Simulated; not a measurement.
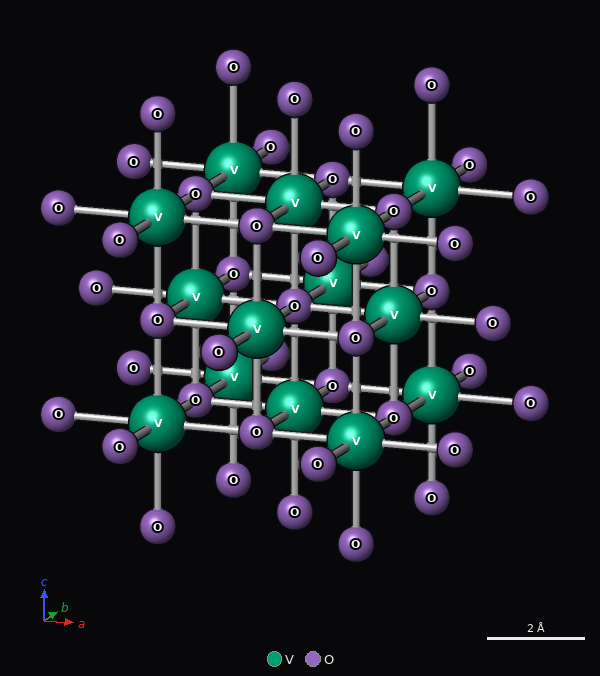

The starting point is a symmetric starting cell of VO (made from another compound by putting V in place of Nb). The picture is a ball-and-stick view of the conventional cell (4 times the calculation's cell), seen slightly off an axis. Lengths and directions refer to the drawn axes.

The calculation used DFT PBE, scalar-relativistic, plane waves, PAW. Set-up: plane-wave cutoff 420 eV; k-point mesh 16 × 16 × 16; occupations gaussian; smearing width 0.1 eV; collinear spin.

Now this is done to it. All lengths are scaled by +3.7 % (volume +11.6 %), the atoms keeping their fractional coordinates. No relaxation follows. The starting cell wasn't computed here and needn't be at equilibrium, so pressure and forces aren't due to the change alone.

> What does the calculation give for the changed structure?

The pressure is −17.7 GPa (not all of it need come from the change, since the unchanged cell can be under pressure at this level too). All forces vanish by symmetry. Among the bonded contacts that change: O–V 2.191 → 2.273 Å. The space group stays Fm-3m (No. 225).

The changed structure in the same view:

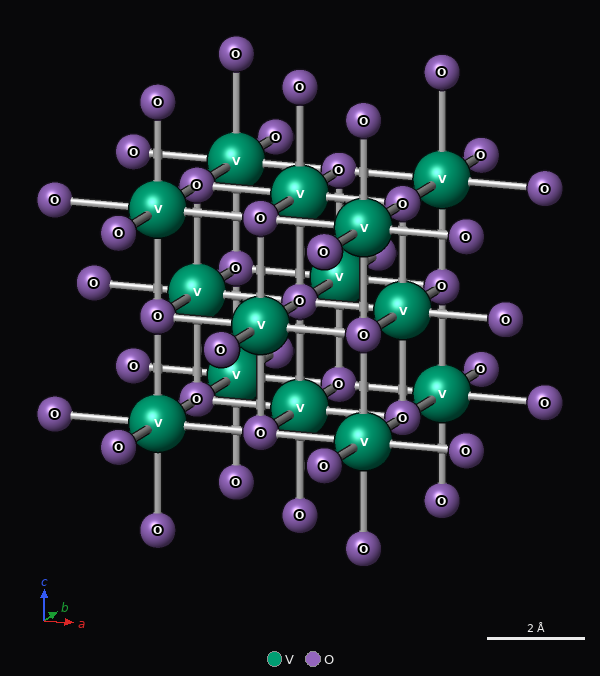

The PBE single point behind this (2 atoms in its input) needed 20 s of wall time on one thread (processor not recorded). Command: `dft run input.yaml --threads 1 --pin off --max-ram 1331MiB --backend cpu --events-out ev --progress --plain --runs-dir out`. The program was a development build.
